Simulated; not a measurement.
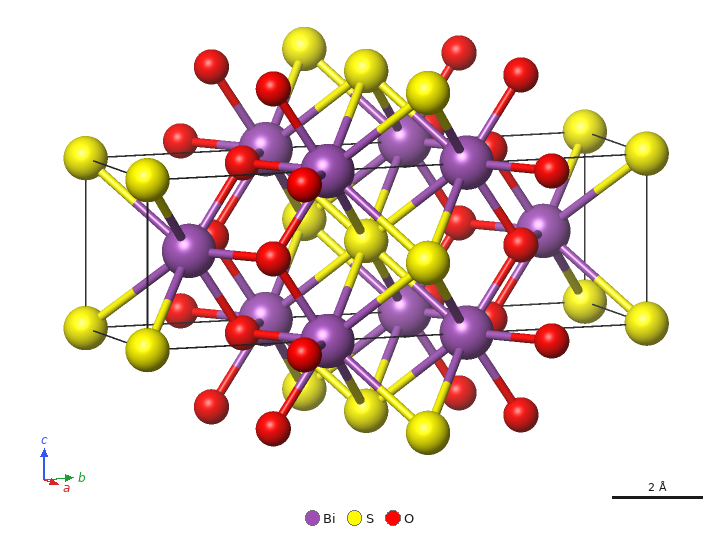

Shown here is a ball-and-stick view of the crystal, taken slightly off an axis. The simulation cell is outlined; an atom on or near a face, edge or corner is repeated at each equivalent position. Some atoms of the next cells are drawn as well.

```xyz
10
Lattice="3.8218 0.0000 0.0000 0.0000 11.9079 0.0000 0.0000 0.0000 3.8187" Properties=species:S:1:pos:R:3 pbc="T T T"
Bi    1.8239   10.2135    1.9094
Bi    1.9979    1.6944    1.9094
Bi    3.7348    7.6484    0.0000
Bi    0.0870    4.2595    0.0000
S     3.8218   11.9079    0.0000
S     1.9109    5.9540    1.9094
O     1.8473    8.9300    0.0000
O     1.9745    2.9779    0.0000
O     3.7582    8.9319    1.9094
O     0.0636    2.9760    1.9094
```

The numbers come from DFT PBEsol, scalar-relativistic, plane waves, PAW, using a kinetic-energy cutoff of 420 eV, an 8×4×8 sampling of the Brillouin zone, Gaussian smearing of 0.02 eV, no spin polarisation.

> What net charge does each kind of atom have (Bader)?

Bi +1.69 e; S -1.05 e; O -1.16 e.

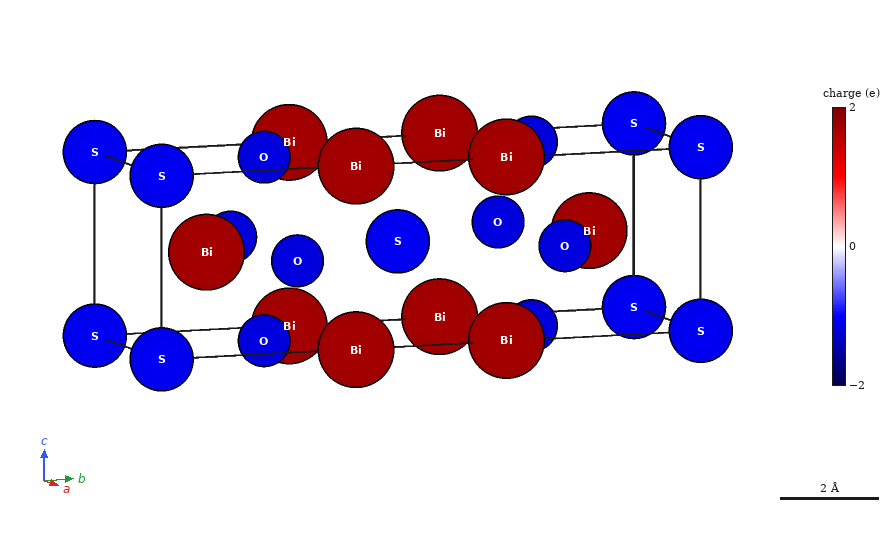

The atoms coloured by those charges.

It goes back to a structure listed in the Materials Project. Earlier steps of the study, as a rule a relaxation of our own, may have changed the cell and positions, so they can lie some per cent off the listed ones. It went into a calculation with the program.

A run of the PBEsol single point behind this (10 atoms in its input) took 69 s on 2 threads of AMD EPYC 9R45 (Zen 5), with a peak memory of 1.6 GiB. The command was `dft run input.yaml --threads 2 --pin off --max-ram 5120MiB --backend cpu --events-out ev --progress --plain --runs-dir out`. The host was shared with other jobs. The program was a development build.
